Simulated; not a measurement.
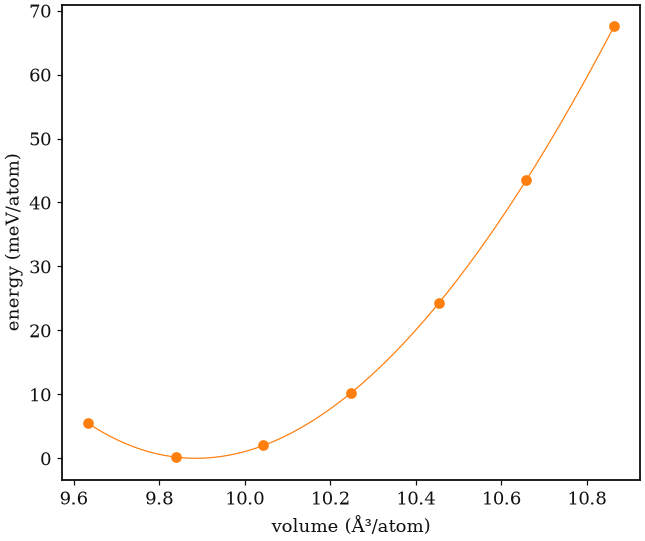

The figure shows the energy against volume for ZrB₂, space group P6/mmm (No. 191).

The given structure:
```xyz
3
Lattice="3.1700 0.0000 0.0000 -1.5850 2.7453 0.0000 0.0000 0.0000 3.5330" Properties=species:S:1:pos:R:3 pbc="T T T"
Zr    0.0000    0.0000    0.0000
B     1.5850    0.9151    1.7665
B     0.0000    1.8302    1.7665
```

Calculation: all-electron LAPW DFT, no spin polarisation; energies at scaled volumes of the given cell, shape and fractions fixed, counted from the fit's minimum, third-order Birch-Murnaghan fit. Level: LDA.

- k mesh: 10×10×8
- occupations: Fermi–Dirac
- smearing width: 0.05 eV
- potentials: all electron LAPW, scalar relativistic
- program settings: basis error eV/atom 0.002

This calculation gives: equilibrium volume 9.89 Å³/atom and bulk modulus 261 GPa.

Now Zr is replaced by Ti on all its sites, which gives TiB₂ in the same structure. What happens?

The equilibrium volume falls from 9.89 to 8.19 Å³/atom (−17 %) and the bulk modulus rises from 261 to 281 GPa (+7.7 %).

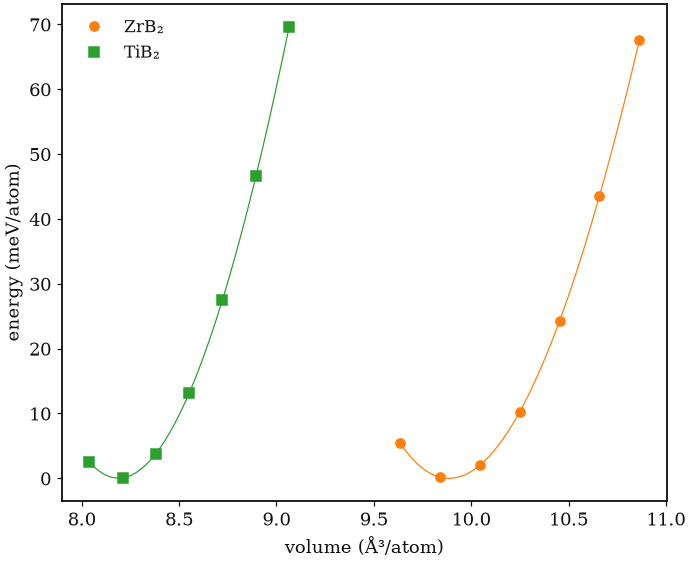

The two results together.

For both, limits of the calculation: the atomic fractions, and in a volume scan the shape, are frozen while scaling, which makes layered, chain and framework solids too stiff.

V0 and the bulk modulus come from third-order Birch–Murnaghan fits.

Cost: of two timed runs behind this (LDA equation of state; inputs of 3 atoms), the shorter took 24 s of wall time and the longer 36 s, on 2 threads of Arm Neoverse V2 or Intel Xeon Platinum 8375C (Ice Lake). The hosts were shared, and the program was a development build.
